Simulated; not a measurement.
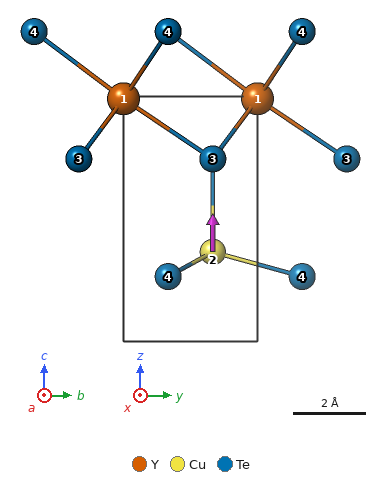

Energy scan for crystalline YCuTe₂ (P3m1), in which the whole Cu sublattice is shifted rigidly, along Cartesian [0 0 1], all else fixed. The picture shows the reference cell. The purple arrows give the direction of positive displacement. A ball-and-stick model of the cell of the calculation, seen along the a axis.

Theory: DFT PBEsol, scalar-relativistic, plane waves, PAW. Set-up: plane-wave cutoff 420 eV; k-point mesh 9 × 9 × 6; occupations gaussian; smearing width 0.05 eV; no spin polarisation. Energies (free energies at the smearing named) are counted from the cell as listed in its source, which wasn't relaxed.

The input:
```yaml
crystal:
  lattice:
    - [4.3582038141, 0.0, 0.0]
    - [-2.1791019071, 3.7743152179, 0.0]
    - [0.0, 0.0, 6.9005690017]
  atoms:
    - { symbol: "Y", position: [0.0, 1.0, 0.990561] }
    - { symbol: Cu, position: [0.3333333333, 0.6666666667, 0.365326] }
    - { symbol: Te, position: [0.3333333333, 0.6666666667, 0.745139] }
    - { symbol: Te, position: [0.6666666667, 0.3333333333, 0.264974] }
basis:
  ecutwfc: 420
kpoints:
  mp_grid: { grid: [9, 9, 6] }
hamiltonian:
  xc: pbesol
scf:
  occupations: { method: gaussian, width: 0.05 }
output:
  forces: true
  stress: true
  eigenvalues: true
```

What energies does the calculation give (the displacement: −0.500, −0.250, 0.000, 0.125, 0.375, 0.500 Å)?

Answer.
| displacement (Å) | ΔE (meV/cell) |
| --- | --- |
| −0.500 | 151 |
| −0.250 | 51 |
| 0.000 | 0 |
| 0.125 | 36 |
| 0.375 | 421 |
| 0.500 | 930 |

Of the computed points the lowest is at the displacement 0.00 Å, 0 meV/cell. At the ends of the scan the energy is 151 meV/cell (−0.50 Å) and 930 meV/cell (0.50 Å). The well is lopsided: at ±0.500 Å the energy is 6.2 times higher on the positive side. At the highest point the shortest interatomic distance is 2.12 Å, against 2.61 Å in the reference. The distortion keeps the space group P3m1.

Timing: 6 of the runs behind this (PBEsol single point; inputs of 4 atoms) took 13 to 14 s of wall time each (median 13 s), on one thread (processor not recorded). The program was a development build.
